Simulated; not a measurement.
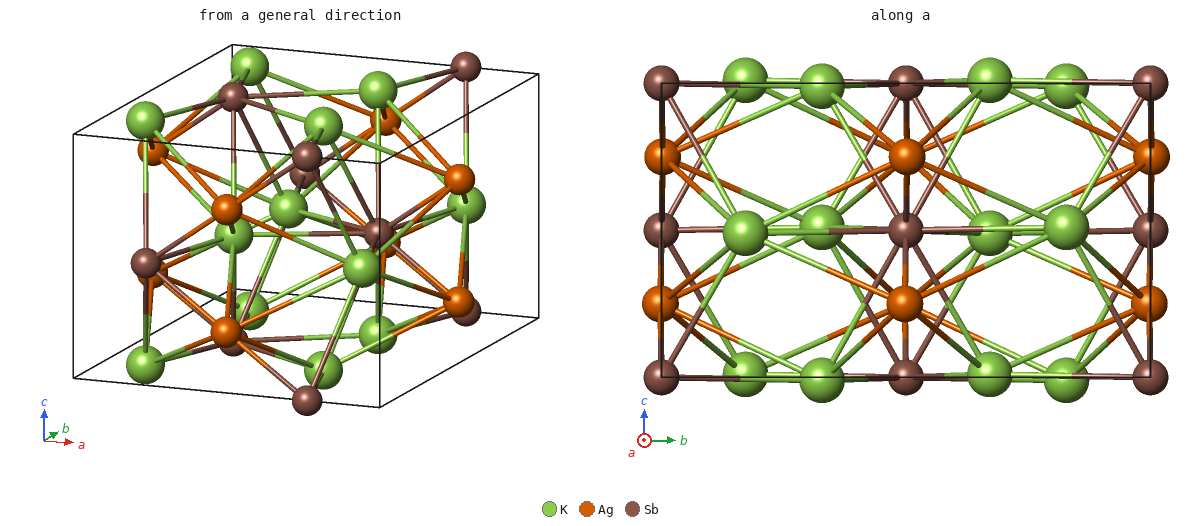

We look at a ball-and-stick model of the crystal from a general direction and along the a axis. The parallelepiped is the conventional unit cell.

Sticks mark Ag–K up to 4.08 Å, Ag–Sb up to 3.37 Å, K–Sb up to 4.45 Å (cut-off distances).

Determine the stoichiometry.

K₂AgSb. The cell holds 8 K, 4 Ag, 4 Sb, counting shared atoms by their share.

Which of the Bravais lattices applies?

Base-centred orthorhombic.

State the space group and its number.

C222_1 (No. 20), with K on 8c, Ag on 4b and Sb on 4a.

Which atoms are bonded to Sb?

Eight K and two Ag. Some metal-metal contacts may not be counted.

In how many dimensions do the bonds extend?

With all bonds counted the structure is a three-dimensional framework. Leaving out the bonds to K, what remains is AgSb chains along [001].

The geometry is that of a structure as deposited in the Crystallography Open Database, scaled to 99.0 % of the listed volume, without relaxation. It was run through an electronic-structure code as a DFT input.

The run behind this (8 atoms in its input) took 4.3 min (wall time) on one thread (processor not recorded). The program was a development build.
